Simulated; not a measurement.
**LiVS₂: geometry relaxation (part 1 of 2)**

- system: LiVS₂ (P-3m1, 4 atoms in the cell)
- method: DFT LDA, scalar-relativistic, plane waves, PAW, spin-polarised

The structure derives from an entry of the Crystallography Open Database. Figures and captions count atoms from 1; the log counts them from 0 in places.

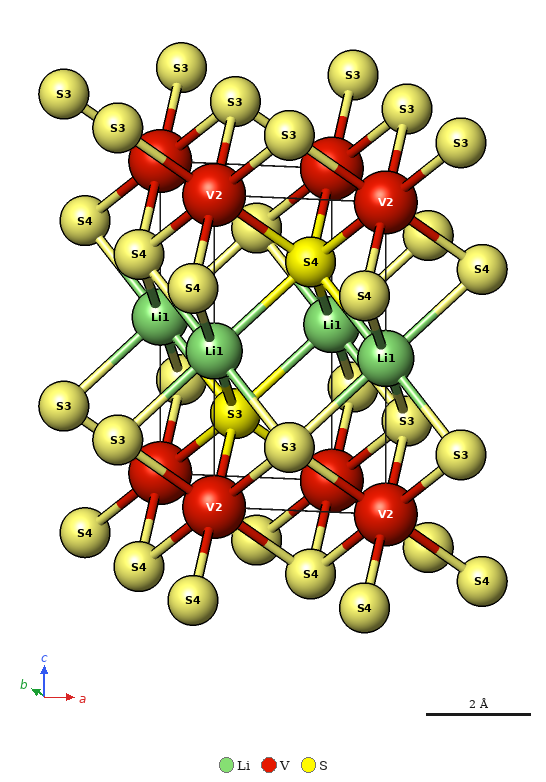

Fig. 1: The starting structure (ball-and-stick view of the cell of the calculation, seen slightly off an axis; neighbours outside the cell are drawn fainter; atoms are numbered from 1 in the order of the input). An atom can appear more than once, as a periodic image. Near neighbours in the periodic cell (some may lie outside the picture): Li has 6 S at 2.54 Å; V has 6 S at 2.43 Å; S has 3 Li at 2.54 Å and 3 V at 2.43 Å.

## Input file
```yaml
crystal:
  lattice:
    - [3.3803017157, 0.0, 0.0]
    - [-1.6901508578, 2.9274271582, 0.0]
    - [0.0, 0.0, 6.1380997126]
  atoms:
    - { symbol: Li, position: [0.0, 0.0, 0.5] }
    - { symbol: V, position: [0.0, 0.0, 0.0], spin: 0.05 }
    - { symbol: S, position: [0.3333333333, 0.6666666667, 0.235] }
    - { symbol: S, position: [0.6666666667, 0.3333333333, 0.765] }
basis:
  ecutwfc: 420
  ecutrho_ratio: 4
kpoints:
  mp_grid: { grid: [12, 12, 6] }
hamiltonian:
  xc: lda
scf:
  occupations: { method: gaussian, width: 0.05 }
  lower_state_search: "off"
output:
  forces: true
  stress: true
  eigenvalues: true
  populations: true
magnetization:
  spin_polarized: true
relax:
  f_tol: 0.02
  max_steps: 40
  cell: { stress_tol: 0.2, fix: [volume] }
checkpoint:
  read: start.run
  write: ck
  compress: false
  write_wavefunctions: false
  write_every: 100000
```

Machine: 4 threads of Intel Xeon (Granite Rapids), 12 GiB of memory available, shared host.

Command:
```bash
dft run input.yaml --threads 4 --pin off --max-ram 9216MiB --backend cpu --events-out ev --progress --plain --runs-dir out
```

## Output
```
Warning: checkpoint.read: spin seed differs: saved 089b05870709…, current 687917f0ea2a…; the loaded state replaces the seed-built initial guess (but the starting_ns of a DFT+U solve that opens without the state's occupation matrices), so the run may converge into the producing seed's basin, or, where the symmetry group that follows from this deck's starting moments and starting_ns does not hold the saved magnetisation, lose that magnetisation at its first build. Where atoms have moved since the state was saved, this difference can also decide whether moments are moved with them. A self-consistent run of this deck without the state starts from its starting moments and, under a DFT+U term, its starting_ns
Engine: dft, x86_64-unknown-linux-gnu
Pseudopotentials: kind: paw
Pseudopotential: Li, paw, valence charge 3, recommended cutoff 420 eV (normal), Li.paw
Pseudopotential: V, paw, valence charge 13, recommended cutoff 420 eV (normal), V.paw
Pseudopotential: S, paw, valence charge 6, recommended cutoff 420 eV (normal), S.paw
Functional definition: SPW92
  exchange = slater_x
  correlation = pw_c
Crystal: 4 atoms, lattice volume = 60.740 Å³
Basis set: ecut = 420 eV, 1185 PW (Γ)
Bands: 19, of which v1, the nominal top of the filled ones, is band 14 counted from 1 (13 counted from 0)
Symmetry: 12 space group operations
Space group: P-3m1 (ITA 164), of the structure as read, at distance tolerance 3.9e-5 Å
Magnetic group: BNS 164.85 (UNI 1315), of the structure as read, at distance tolerance 3.9e-5 Å
k-points: 100 of 864
Non-local potential: Li, projectors of the file, l = 0: 3, l = 1: 2, l = 2: 1
Non-local potential: V, projectors of the file, l = 0: 3, l = 1: 2, l = 2: 3, l = 3: 1
Non-local potential: S, projectors of the file, l = 0: 2, l = 1: 2, l = 2: 2
PAW form: soft (Blöchl's): semilocal exchange-correlation on the pseudo side does not see the compensation charge
PAW frozen core: V, regenerated for the run's functional, and the local potential with it (the file was generated under x = pbe(κ = 0.804, μ = 0.2195149727645171), c = pbe(β = 0.06672455060314922))
PAW frozen core: S, regenerated for the run's functional, and the local potential with it (the file was generated under x = pbe(κ = 0.804, μ = 0.2195149727645171), c = pbe(β = 0.06672455060314922))
PAW one-centre angular grid: Li, 110 points (default); XC on 64 Gauss nodes
PAW one-centre angular grid: V, 590 points (default); XC on 64 Gauss nodes
PAW one-centre angular grid: S, 110 points (default); XC on 64 Gauss nodes
Initial density: read from a saved state, or passed on in memory by an earlier SCF of this step, an earlier step, the calling program or the single point that the run made first
Stability of the state it starts from, as read at its close in the collinear treatment: not read negative (Ritz values of 1 − χ₀K, real part plus size of imaginary part, from 0.78 to 1.0, by its mixing steps under the symmetry group of the SCF that read it); its run was given moments
Starting moments: Σ|m| = 0.05 μB on 1 of 4 sites; this step starts from the density that it was given
Initial wavefunctions: pseudopotential atomic-orbital guess
Functional: x = slater, c = lda
iter 1 solved again at ethr=1.76e-7 eV; its pass at ethr=3.10e-3 eV (dr2=4.93e-5 eV) is discarded
SCF iter   1: F=—  HF=-4805.758270 eV  |F-HF|=—  |Δ(HF+E_count)|=         —  Δρ=1.12e-6 (↑1.12e-6 ↓1.06e-6)  dr2=3.70e-9  dr2_m=1.23e-12  M=0.000 μB ∫|m|=0.000 μB  β_m=0.30  ethr=1.76e-7  ⟨swp⟩=3.0  Hψ=26708  notcnv=0
eigensolver tolerance schedule: the retry pair's looser diagonalisation over-reported the residual by 13324.52 of it (diagonalisation noise at 3.12 of the residual, at the tolerance the schedule requests for it); recorded, not acted on — ethr = c·dr2/N_el stays at c = 1.0e-1
preconditioner: auto → Kerker (q_TF=auto, 2.398 Å⁻¹)  [metal: Δε(μ)=0.013 eV  Ē_g=7.656 eV  σ=0.050 eV  W_gap=0.15  n_scr=22 (ndim 8)  ℏωp=20.2 eV  f_vac=0.000  D(μ)=1.44/eV (n_scr^D=4)]
spin=Collinear: Kerker preconditioning applied to the charge; magnetization (m = ρ↑ − ρ↓) channel mixes plain (no charge-response kernel on spin).
SCF iter   2: F=-4805.758270 eV  HF=-4805.758270 eV  |F-HF|=4.27e-10  |Δ(HF+E_count)|=   3.39e-8  Δρ=5.21e-7 (↑4.88e-7 ↓5.21e-7)  dr2=7.25e-10  dr2_m=8.44e-13  M=0.000 μB ∫|m|=0.000 μB  ethr=1.32e-11  ⟨swp⟩=5.7  Hψ=14275  notcnv=0
WARN: the starting moments were not kept: the SCF closed with an absolute magnetisation of 1.3e-6 μB, where they sum to 0.05 μB in size (1 site). That is at most 0.1 of that sum. Measured as dr2_m measures the in/out step, that magnetisation stands 9.4e-13 eV from none, at or under the dr2_threshold of 1.0e-7 eV: it is no larger than a step whose dr2_m would equal this threshold. The system may hold no moment; this SCF shows only that its start led to no more than that. This SCF took its magnetisation from a saved state (the deck's checkpoint.read, a session's seed or a resume), or from the single point or search that the run made first, and not from the starting moments. Where the run's atoms have moved since that state, how it is taken is a key of its own (checkpoint.density_extrapolation: follow_atoms, where typed, takes the whole of its magnetisation to them with its atoms, but for some exceptions; the density_extrapolation keyword of a session's seed is the same key). To be rid of a resumed run's state, run its deck in a fresh run directory. To be rid of the state of a single point that the run made first, give starting moments in the input or, where a deck that gives them still makes one, type scf.lower_state_search: off. To try another start, run it without that state.
SCF 1 converged in 2 iterations: F = -4805.758270 eV  dr2 = 7.25e-10
  greatest PAW one-centre occupation: 1.000 electrons in one spin orbital (limit 2), on the Li atom at site 0 (counted from 0), in its partial waves of l = 0
relax step   1: F+E_penalty+E_count = -4805.75826968 eV  Δ(F+E_penalty+E_count) = +0.000e0 eV  max|allowed force component| = 7.312e-1 eV/Å  Δτ_max = 0.0000 Å  P = -9.662 GPa  Ω = 60.740 Å³  fix = [volume]  reactions: volume -9.662 GPa  (2 SCF iters, dr2 threshold 1.00e-7 eV, accepted)
Initial density: handed on by an earlier stage of this run
Initial wavefunctions: those handed on with the density
iter 1 solved again at ethr=1.35e-4 eV; its pass at ethr=3.10e-3 eV (dr2=3.78e-2 eV) is discarded
SCF iter   1: F=—  HF=-4805.822839 eV  |F-HF|=—  |Δ(HF+E_count)|=         —  Δρ=2.59e-3 (↑2.59e-3 ↓2.59e-3)  dr2=3.76e-2  dr2_m=3.57e-7  M=0.000 μB ∫|m|=0.000 μB  β_m=0.30  ethr=1.35e-4  ⟨swp⟩=1.0  Hψ=21462  notcnv=0
preconditioner: auto → Kerker (q_TF=auto, 2.398 Å⁻¹)  [metal: Δε(μ)=0.033 eV  Ē_g=7.742 eV  σ=0.050 eV  W_gap=0.36  n_scr=22 (ndim 8)  ℏωp=20.2 eV  f_vac=0.000  D(μ)=1.15/eV (n_scr^D=2)]
spin=Collinear: Kerker preconditioning applied to the charge; magnetization (m = ρ↑ − ρ↓) channel mixes plain (no charge-response kernel on spin).
SCF iter   2: F=—  HF=-4805.819680 eV  |F-HF|=—  |Δ(HF+E_count)|=   3.16e-3  Δρ=1.18e-3 (↑1.18e-3 ↓1.18e-3)  dr2=7.28e-3  dr2_m=1.96e-7  M=0.000 μB ∫|m|=0.000 μB  β_m=0.34  ethr=1.34e-4  ⟨swp⟩=2.0  Hψ=4730  notcnv=0
SCF iter   3: F=—  HF=-4805.818817 eV  |F-HF|=—  |Δ(HF+E_count)|=   8.63e-4  Δρ=7.95e-4 (↑7.95e-4 ↓7.95e-4)  dr2=4.26e-3  dr2_m=8.17e-8  M=0.000 μB ∫|m|=0.000 μB  β_m=0.49  ethr=2.60e-5  ⟨swp⟩=1.0  Hψ=3800  notcnv=0
SCF iter   4: F=—  HF=-4805.817892 eV  |F-HF|=—  |Δ(HF+E_count)|=   9.26e-4  Δρ=1.95e-4 (↑1.95e-4 ↓1.95e-4)  dr2=1.59e-4  dr2_m=8.94e-10  M=-0.000 μB ∫|m|=0.000 μB  β_m=0.75  ethr=1.52e-5  ⟨swp⟩=2.1  Hψ=4866  notcnv=0
SCF iter   5: F=—  HF=-4805.817854 eV  |F-HF|=—  |Δ(HF+E_count)|=   3.76e-5  Δρ=4.61e-5 (↑4.61e-5 ↓4.60e-5)  dr2=1.85e-5  dr2_m=4.54e-11  M=-0.000 μB ∫|m|=0.000 μB  β_m=0.88  ethr=5.69e-7  ⟨swp⟩=2.4  Hψ=5287  notcnv=0
SCF iter   6: F=—  HF=-4805.817850 eV  |F-HF|=—  |Δ(HF+E_count)|=   3.45e-6  Δρ=3.82e-5 (↑3.82e-5 ↓3.81e-5)  dr2=5.51e-6  dr2_m=4.47e-12  M=-0.000 μB ∫|m|=0.000 μB  β_m=0.94  ethr=6.62e-8  ⟨swp⟩=2.1  Hψ=5031  notcnv=0
SCF iter   7: F=-4805.817850 eV  HF=-4805.817850 eV  |F-HF|=3.32e-8  |Δ(HF+E_count)|=   6.96e-7  Δρ=4.99e-6 (↑4.96e-6 ↓4.99e-6)  dr2=7.73e-8  dr2_m=5.23e-13  M=-0.000 μB ∫|m|=0.000 μB  ethr=1.43e-9  ⟨swp⟩=3.4  Hψ=13460  notcnv=0
the starting moments were not kept: the SCF closed with an absolute magnetisation of 9.4e-7 μB, where they sum to 0.05 μB in size (1 site). That is at most 0.1 of that sum. Measured as dr2_m measures the in/out step, that magnetisation stands 4.5e-13 eV from none, at or under the dr2_threshold of 4.0e-7 eV: it is no larger than a step whose dr2_m would equal this threshold.
SCF 2 converged in 7 iterations: F = -4805.817850 eV  dr2 = 7.73e-8
relax step   2: F+E_penalty+E_count = -4805.81784970 eV  Δ(F+E_penalty+E_count) = -5.958e-2 eV  max|allowed force component| = 9.237e-2 eV/Å  Δτ_max = 0.0614 Å  P = -7.360 GPa  Ω = 60.740 Å³  fix = [volume]  reactions: volume -7.360 GPa  (7 SCF iters, dr2 threshold 4.00e-7 eV, accepted)
Basis set: ecut = 420 eV, 1209 PW (Γ)
iter 1 solved again at ethr=1.68e-5 eV; its pass at ethr=3.10e-3 eV (dr2=4.71e-3 eV) is discarded
SCF iter   1: F=—  HF=-4805.821935 eV  |F-HF|=—  |Δ(HF+E_count)|=         —  Δρ=9.96e-4 (↑9.83e-4 ↓9.96e-4)  dr2=5.20e-3  dr2_m=1.76e-7  M=0.000 μB ∫|m|=0.000 μB  β_m=0.30  ethr=1.68e-5  ⟨swp⟩=1.9  Hψ=20758  notcnv=0
preconditioner: auto → Kerker (q_TF=auto, 2.398 Å⁻¹)  [metal: Δε(μ)=0.015 eV  Ē_g=7.782 eV  σ=0.050 eV  W_gap=0.16  n_scr=22 (ndim 8)  ℏωp=20.2 eV  f_vac=0.000  D(μ)=1.51/eV (n_scr^D=4)]
spin=Collinear: Kerker preconditioning applied to the charge; magnetization (m = ρ↑ − ρ↓) channel mixes plain (no charge-response kernel on spin).
SCF iter   2: F=—  HF=-4805.821455 eV  |F-HF|=—  |Δ(HF+E_count)|=   4.81e-4  Δρ=4.65e-4 (↑4.53e-4 ↓4.65e-4)  dr2=1.02e-3  dr2_m=9.66e-8  M=0.000 μB ∫|m|=0.000 μB  β_m=0.34  ethr=1.68e-5  ⟨swp⟩=1.8  Hψ=3966  notcnv=0
SCF iter   3: F=—  HF=-4805.821307 eV  |F-HF|=—  |Δ(HF+E_count)|=   1.47e-4  Δρ=2.91e-4 (↑2.87e-4 ↓2.91e-4)  dr2=5.82e-4  dr2_m=3.97e-8  M=0.000 μB ∫|m|=0.000 μB  β_m=0.47  ethr=3.65e-6  ⟨swp⟩=1.0  Hψ=3800  notcnv=0
SCF iter   4: F=—  HF=-4805.821178 eV  |F-HF|=—  |Δ(HF+E_count)|=   1.30e-4  Δρ=1.04e-4 (↑1.04e-4 ↓1.03e-4)  dr2=3.88e-5  dr2_m=1.74e-10  M=0.000 μB ∫|m|=0.000 μB  β_m=0.60  ethr=2.08e-6  ⟨swp⟩=2.5  Hψ=5468  notcnv=0
SCF iter   5: F=—  HF=-4805.821170 eV  |F-HF|=—  |Δ(HF+E_count)|=   7.80e-6  Δρ=3.90e-5 (↑3.88e-5 ↓3.90e-5)  dr2=5.36e-6  dr2_m=2.42e-10  M=-0.000 μB ∫|m|=0.000 μB  β_m=0.80  ethr=1.39e-7  ⟨swp⟩=2.0  Hψ=5069  notcnv=0
SCF iter   6: F=-4805.821168 eV  HF=-4805.821169 eV  |F-HF|=1.65e-7  |Δ(HF+E_count)|=   1.19e-6  Δρ=6.73e-6 (↑6.70e-6 ↓6.73e-6)  dr2=2.49e-7  dr2_m=5.43e-12  M=-0.000 μB ∫|m|=0.000 μB  ethr=1.43e-9  ⟨swp⟩=2.5  Hψ=14426  notcnv=0
the starting moments were not kept: the SCF closed with an absolute magnetisation of 1.2e-6 μB, where they sum to 0.05 μB in size (1 site). That is at most 0.1 of that sum. Measured as dr2_m measures the in/out step, that magnetisation stands 1.0e-12 eV from none, at or under the dr2_threshold of 4.0e-7 eV: it is no larger than a step whose dr2_m would equal this threshold.
SCF 3 converged in 6 iterations: F = -4805.821168 eV  dr2 = 2.49e-7
relax step   3: F+E_penalty+E_count = -4805.82116845 eV  Δ(F+E_penalty+E_count) = -3.319e-3 eV  max|allowed force component| = 4.767e-3 eV/Å  Δτ_max = 0.0138 Å  P = -6.872 GPa  Ω = 60.740 Å³  energy of the carried Pulay correction = +9.220e-18 eV  fix = [volume]  reactions: volume -6.872 GPa  (6 SCF iters, dr2 threshold 4.00e-7 eV, accepted)
Initial wavefunctions: pseudopotential atomic-orbital guess (no wavefunctions were taken with the density)
iter 1 solved again at ethr=1.94e-7 eV; its pass at ethr=3.10e-3 eV (dr2=5.44e-5 eV) is discarded
```
